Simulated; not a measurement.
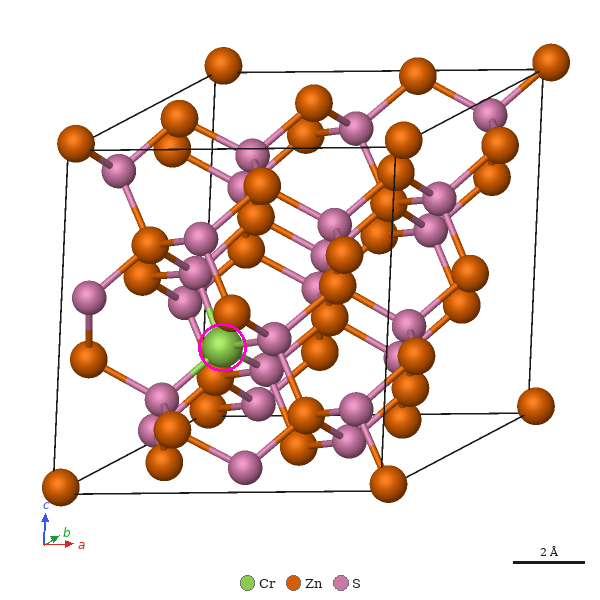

A ball-and-stick rendering, viewed slightly off an axis. Thin lines show the supercell, with boundary atoms drawn in all their periodic places. The host is ZnS, in a cell of 48 sites, and the cell carries a charge of +1. A ring marks the defect's site.

### Which defect is modelled here, and what are its neighbours?

Chromium on a zinc site (a substitutional impurity). It is bonded to four S in a tetrahedral arrangement at about 2.3 Å.

The numbers come from DFT PBE, scalar-relativistic, plane waves, PAW, using a cutoff energy of 420 eV, the zone sampled with 2×2×2 points, Gaussian smearing of 0.01 eV, collinear spins.

### Is there a net spin in the supercell?

Yes, a net moment of 3.0 μB per cell in this solution.

The atoms were relaxed in the host's cell with the program, DFT PBE, scalar-relativistic, plane waves, PAW.

Run time: a run of the PBE relaxation behind this (48 atoms in its input) took 11 min of wall time on 4 threads of Arm Neoverse V1, with a peak memory of 4.5 GiB. The machine was shared with other jobs. The program was a development build.
